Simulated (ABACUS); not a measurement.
**Energy of ZrH2 along an even scaling of the cell**

System: ZrH2 (Fm-3m, 3 atoms in the cell).
Method: Kohn-Sham DFT of a periodic cell, PBE, PseudoDojo NC SR 0.4.1 PBE standard, no spin polarisation (ABACUS 3.10.1).

The 7 runs differ only in the geometry, by an even scaling of the cell at fixed fractional positions. The structure derives from a Materials Project entry.

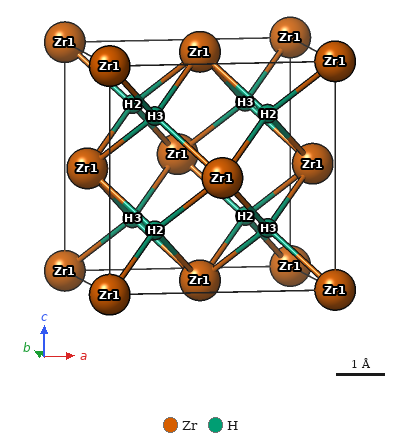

Figure 1. The structure of run 4 (ball-and-stick view of the cell 4 times as large as that of the calculation, set on its symmetry axes, seen slightly off an axis; atoms are numbered from 1 in the order of the input).

## Input of run 4
```
INPUT_PARAMETERS
suffix              ZrH2
calculation         scf
basis_type          lcao
pseudo_dir          ./
orbital_dir         ./
symmetry            1
dft_functional      pbe
ecutwfc             100
pseudo_rcut         10
nspin               1
nbands              11
ks_solver           genelpa
smearing_method     fd
smearing_sigma      0.00367493
scf_thr             1e-07
scf_nmax            100
mixing_type         broyden
mixing_beta         0.7
cal_force           1
cal_stress          1
out_mul             1
```

## File STRU of run 4
```
ATOMIC_SPECIES
Zr 91.2240 Zr.upf
H 1.0080 H.upf

NUMERICAL_ORBITAL
Zr_confined-atom_8au_3s2p2d1f.orb
H_confined-atom_6au_2s1p.orb

LATTICE_CONSTANT
1.8897261246

LATTICE_VECTORS
0.0000000000 2.4092250000 2.4092250000
2.4092250000 0.0000000000 2.4092250000
2.4092250000 2.4092250000 0.0000000000

ATOMIC_POSITIONS
Direct

Zr
0.0
1
0.0000000000 0.0000000000 0.0000000000 1 1 1

H
0.0
2
0.2500000000 0.2500000000 0.2500000000 1 1 1
0.7500000000 0.7500000000 0.7500000000 1 1 1
```

## File KPT of run 4
```
K_POINTS
0
Gamma
10 10 10 0 0 0
```

Command:
```bash
OMP_NUM_THREADS=1 mpirun -np 4 abacus > log
```

Run 3 differs from it as follows:
```diff
-0.0000000000 2.4092250000 2.4092250000
-2.4092250000 0.0000000000 2.4092250000
-2.4092250000 2.4092250000 0.0000000000
+0.0000000000 2.3930552175 2.3930552175
+2.3930552175 0.0000000000 2.3930552175
+2.3930552175 2.3930552175 0.0000000000
```

## Results, with one run withheld

| run | volume per atom (Å³) | free energy per atom, from the lowest run given (meV) | pressure (GPa) |
| --- | --- | --- | --- |
| 1 | 8.763 | 13.61 | 8.65 |
| 2 | 8.950 | 5.51 | 5.32 |
| 3 | 9.136 | ? | ? |
| 4 | 9.323 | 0.00 | −0.41 |
| 5 | 9.509 | 1.94 | −2.87 |
| 6 | 9.696 | 6.60 | −5.11 |
| 7 | 9.882 | 13.74 | −7.13 |

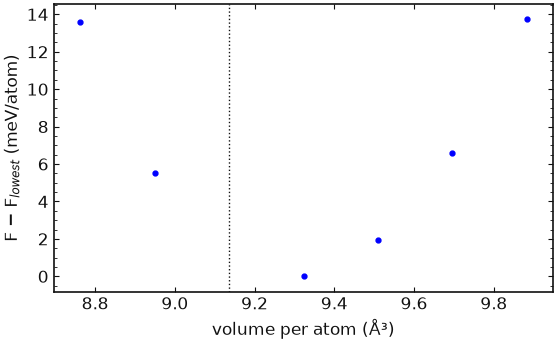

Figure 2. Free energy per atom of the runs given; the dotted line marks run 3.

Fit the runs given and predict run 3.

A cubic polynomial in V^(−2/3) (the Birch–Murnaghan form), fitted to the 6 runs given, misses them by at most 0.01 meV per atom. With x = V^(−2/3) − 0.22548 Å⁻², it reads F = 0.062817 − 246.63 x + 1.6719e+05 x² − 62549 x³ (meV per atom). At run 3 it gives 1.10 meV per atom, and the run itself gives 1.08. The slope of the fit gives a pressure −dF/dV of 2.32 GPa there, and the run prints 2.32 GPa. The fit has its minimum at 9.294 Å³ per atom, where V d²F/dV² gives 131 GPa: the bulk modulus at this level, since symmetry fixes the shape and the positions.

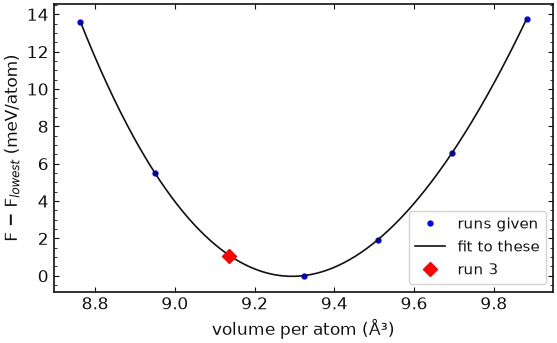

Figure 3. The fit and the withheld run.

## Some lines of the output (run 3)
```
[...]
                             Volume (A^3) = 27.4086
 E_Fermi        0.9885282138         13.4496163411
 E_Fermi        0.9566656557         13.0161039991
 E_Fermi        0.9641065820         13.1173429951
 E_Fermi        0.9643037083         13.1200250359
 E_Fermi        0.9643983519         13.1213127270
 E_Fermi        0.9643813313         13.1210811499
 E_Fermi        0.9643854927         13.1211377688
 E_KS(sigma->0) -103.6918256792      -1410.7996652604
 E_Fermi        0.9643856419         13.1211397990
 final etot is -1410.8064884 eV
 EFERMI = 13.121139799 eV
 TOTAL-PRESSURE: 23.160602 KBAR
 !FINAL_ETOT_IS -1410.8064884312129834 eV
```

Notes: Points of doubt noted for this run: home made orbitals.

Wall time of the runs with 3 atoms in the input: PBE equation of state (6 runs), 6.8 to 7.8 s each; PBE single point, 7.3 s. They ran on 4 MPI ranks of AMD EPYC 7B13 (Zen 3). This isn't a like-for-like benchmark. The hosts were shared with other jobs, which can slow a run.
